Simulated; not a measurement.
# SnS: a failed or faulty run and its cure

System: SnS (slab, 8 atoms in the cell).
Method of run A: DFT PBE, scalar-relativistic, plane waves, PAW, no spin polarisation.

The structure derives from an entry of the Crystallography Open Database. The run did not end well. Text and figures count atoms from 1; the logs count them from 0 in places.

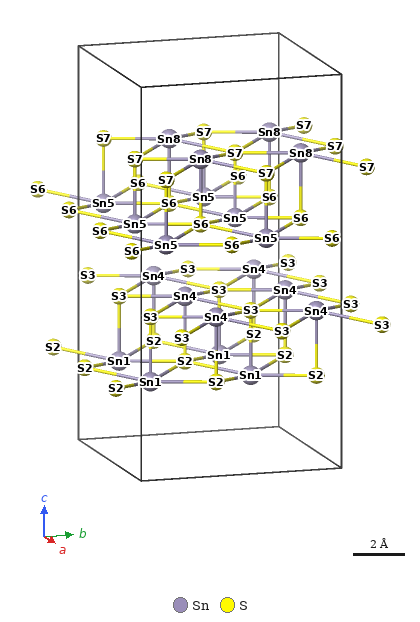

Fig. 1: The input geometry (ball-and-stick view of the 2 × 2 repeat of the cell, with the vacuum cut short, seen slightly off an axis; bonded neighbours outside the cell are drawn too; atoms are numbered from 1 in the order of the input). Near neighbours in the crystal (not all of them lie inside the picture): Sn has 5 S at 2.60 to 2.93 Å; S has 5 Sn at 2.60 to 2.93 Å.

## Input file, run A
```yaml
crystal:
  lattice:
    - [4.1181592744, 0.0, 0.0]
    - [0.0, 4.1190738607, 0.0]
    - [0.0, 0.0, 23.7864392087]
  atoms:
    - { symbol: Sn, position: [0.5, 0.25, 0.3153057057] }
    - { symbol: S, position: [0.0, 0.75, 0.3269322455] }
    - { symbol: S, position: [0.5, 0.25, 0.4246143032] }
    - { symbol: Sn, position: [0.0, 0.75, 0.436240843] }
    - { symbol: Sn, position: [0.0, 0.25, 0.563759157] }
    - { symbol: S, position: [0.5, 0.75, 0.5753856968] }
    - { symbol: S, position: [0.0, 0.25, 0.6730677545] }
    - { symbol: Sn, position: [0.5, 0.75, 0.6846942943] }
basis:
  ecutwfc: 420
kpoints:
  mp_grid: { grid: [9, 9, 1] }
hamiltonian:
  xc: pbe
scf:
  occupations: { method: gaussian, width: 0.05 }
  max_iter: 2
output:
  forces: true
  stress: true
  eigenvalues: true
efield:
  axis: 3
  dipole_correction: true
  ramp_width: 0.04
```

Command:
```bash
dft run input.yaml --threads 1 --pin off --max-ram 2560MiB --backend cpu --events-out ev --progress --plain --runs-dir out
```

Hardware: 1 thread of AMD EPYC (Zen 5), 16 GiB of memory available, shared host.

## Output, shortened to warnings, some set-up lines, iterations and results (run A)
```
Error: did not converge after 2 iterations: dr2 = 4.14e-3 (threshold 1.00e-7), under the density mixer `msr1`, which `scf.mixing.algorithm: auto` chose by the deck's other keys (type `scf.mixing.algorithm: msr1` to keep it); raise `scf.max_iter`, which need not help a stalled SCF, or adjust the mixing (`scf.mixing`) or, under a smearing, its width (`scf.occupations.width`, in either direction: …
Basis set: ecut = 420 eV, 7863 PW (Γ), exchange–correlation on 60×60×320 points (8 copies of the dense FFT grid, shifted against one another)
Symmetry: 4 space group operations
k-points: 25 of 81
Initial density: superposition of atomic densities (neutral atoms: chi_scale 0, normalization atom), corrected by the library's trained network
[...]
SCF iter   1: F=—  HF=-27708.479153 eV  |F-HF|=—  |Δ(HF+E_count)|=         —  Δρ=1.02e-3  dr2=8.23e-3  ethr=1.77e-3  p=0.000 e·Å  D=6.78e-14 V/Å  ΔV_dip=-0.00 eV  …
SCF iter   2: F=—  HF=-27708.479485 eV  |F-HF|=—  |Δ(HF+E_count)|=   3.32e-4  Δρ=4.73e-4  dr2=4.14e-3  ethr=1.03e-5  p=0.000 e·Å  D=2.93e-8 V/Å  ΔV_dip=-0.00 eV  …
Error: did not converge after 2 iterations: dr2 = 4.14e-3 (threshold 1.00e-7), under the density mixer `msr1`, which `scf.mixing.algorithm: auto` chose by the deck's other keys (type `scf.mixing.algorithm: msr1` to keep it); raise `scf.max_iter`, which need not help a stalled SCF, or adjust the …
```

What should be changed in this input?

The run did not converge: “did not converge after 2 iterations: dr2 = 4.14e-3 (threshold 1.00e-7), under the density mixer `msr1`, which `scf.mixing.algorithm: auto` chose by the deck's other keys (type `scf.mixing.algorithm: msr1` to keep it) …” Its last values aren't those of a finished run.

A run of the same system that converges differs from this input as follows (lines with − go, lines with + come):
```diff
-  max_iter: 2
```

## Output, shortened to warnings, some set-up lines, iterations and results (run B)
```
Basis set: ecut = 420 eV, 7863 PW (Γ), exchange–correlation on 60×60×320 points (8 copies of the dense FFT grid, shifted against one another)
Symmetry: 4 space group operations
k-points: 25 of 81
Initial density: superposition of atomic densities (neutral atoms: chi_scale 0, normalization atom), corrected by the library's trained network
[...]
SCF iter   1: F=—  HF=-27708.480367 eV  |F-HF|=—  |Δ(HF+E_count)|=         —  Δρ=1.06e-3  dr2=9.66e-3  ethr=1.77e-3  p=0.000 e·Å  D=6.78e-14 V/Å  ΔV_dip=-0.00 eV  …
SCF iter   2: F=—  HF=-27708.479832 eV  |F-HF|=—  |Δ(HF+E_count)|=   5.35e-4  Δρ=5.55e-4  dr2=6.92e-3  ethr=1.21e-5  p=0.000 e·Å  D=4.49e-6 V/Å  ΔV_dip=-0.00 eV  …
SCF iter   3: F=—  HF=-27708.479474 eV  |F-HF|=—  |Δ(HF+E_count)|=   3.58e-4  Δρ=3.99e-4  dr2=2.32e-3  ethr=8.65e-6  p=-0.000 e·Å  D=-6.31e-6 V/Å  ΔV_dip=0.00 eV  …
SCF iter   4: F=—  HF=-27708.479488 eV  |F-HF|=—  |Δ(HF+E_count)|=   1.41e-5  Δρ=2.09e-4  dr2=2.88e-4  ethr=2.90e-6  p=0.000 e·Å  D=6.22e-6 V/Å  ΔV_dip=-0.00 eV  …
SCF iter   5: F=—  HF=-27708.479555 eV  |F-HF|=—  |Δ(HF+E_count)|=   6.65e-5  Δρ=9.76e-5  dr2=5.62e-5  ethr=3.60e-7  p=-0.000 e·Å  D=-8.69e-6 V/Å  ΔV_dip=0.00 eV  …
SCF iter   6: F=—  HF=-27708.479654 eV  |F-HF|=—  |Δ(HF+E_count)|=   9.93e-5  Δρ=2.88e-5  dr2=6.13e-6  ethr=7.02e-8  p=0.000 e·Å  D=3.77e-5 V/Å  ΔV_dip=-0.00 eV  …
SCF iter   7: F=—  HF=-27708.479656 eV  |F-HF|=—  |Δ(HF+E_count)|=   1.38e-6  Δρ=8.77e-6  dr2=3.17e-6  ethr=7.67e-9  p=-0.000 e·Å  D=-1.29e-4 V/Å  ΔV_dip=0.00 eV  …
SCF iter   8: F=—  HF=-27708.479655 eV  |F-HF|=—  |Δ(HF+E_count)|=   4.47e-7  Δρ=5.28e-6  dr2=1.37e-7  ethr=3.96e-9  p=0.000 e·Å  D=1.39e-5 V/Å  ΔV_dip=-0.00 eV  …
SCF iter   9: F=-27708.479655 eV  HF=-27708.479655 eV  |F-HF|=1.12e-9  |Δ(HF+E_count)|=   5.17e-8  Δρ=1.40e-6  dr2=1.01e-8  ethr=1.25e-10  p=0.000 e·Å  D=1.21e-6 V/Å  …
SCF 1 converged in 9 iterations: F = -27708.479655 eV  dr2 = 1.01e-8
SCF converged after 9 iterations
Free energy (F): -27708.479655 eV
Harris-Foulkes:  -27708.479655 eV  (|F-HF|=1.12e-9)
Internal energy: -27708.479655 eV  (E = F + TS)
E sigma→0 (E₀):  -27708.479655 eV
Fermi energy:    2.186943 eV
Dipole field:    D = -0.000013 V/Å  (p = -0.000029 e·Å, saw-weighted, corrected)
Work function:   Φ+ = 3.8243 eV   Φ− = 3.8240 eV
Levels:          The Fermi level and band energies are counted from a zero that moves with the ramp; work functions are not
--- Per-component energies (eV) ---
  E_band       = -922.047306
  E_kinetic    = 1164.047078
  E_local      = -41286.155266  (includes V_loc(G=0)·N_el)
  E_nonlocal   = -17.130016
  E_hartree    = 20685.319941
  E_xc         = -1919.854884
  E_vxc        = -733.614530  (∫ρ·V_xc dr)
  E_paw        = -18933.589194  (= ΣΔE_a)
  E_vpaw       = -1419.835114  (= ΣTr[D̂ρ^β])
  E_aug_tail   = 0.000005  (compensation charges beyond the density's cutoff)
  E_efield     = 0.000000  (sawtooth field / dipole correction)
  E_vefield    = 0.000000  (∫n·V_field dr)
  E_ewald      = 12598.882681
  E_smearing   = -0.000000  (= −TS)
  E_closure    = 0.000000  (closes the sum)
  Σ components = -27708.479655   (vs F -27708.479655, Δ=0.00e0)
--- Forces (eV/Å), atoms counted from 1 ---
  atom   1  Sn     0.00000000     0.00000000     0.09589059
  atom   2  S      0.00000000     0.00000000     0.01624362
  atom   3  S     -0.00000000     0.00000000    -0.07678391
  atom   4  Sn    -0.00000000     0.00000000    -0.02632113
  atom   5  Sn     0.00000000     0.00000000     0.02630115
  atom   6  S      0.00000000     0.00000000     0.07679964
  atom   7  S     -0.00000000     0.00000000    -0.01622875
  atom   8  Sn    -0.00000000     0.00000000    -0.09589988
  max |Σ_I F_I| component: 1.34e-6 eV/Å
--- Stress (GPa, compression-positive) ---
        0.063462      -0.000000      -0.000000
       -0.000000       0.057786      -0.000000
       -0.000000      -0.000000      -0.246684
  P = ⅓ Tr σ = -0.0418 GPa (-0.418 kbar)
```

## The two runs side by side

| quantity | run A | run B |
| --- | --- | --- |
| outcome | not converged | converged |
| free energy per atom (eV) | – | −3463.5600 |
| gap on the mesh (eV) | – | 0.99 |
| work function (eV) | – | 3.82 |
| largest force (eV/Å) | – | 0.096 |
| SCF iterations | – | 9 |
| irreducible k-points | – | 25 |
| plane waves at Γ | – | 7863 |
| wall time (shared host) | 8.2 s | 15 s |
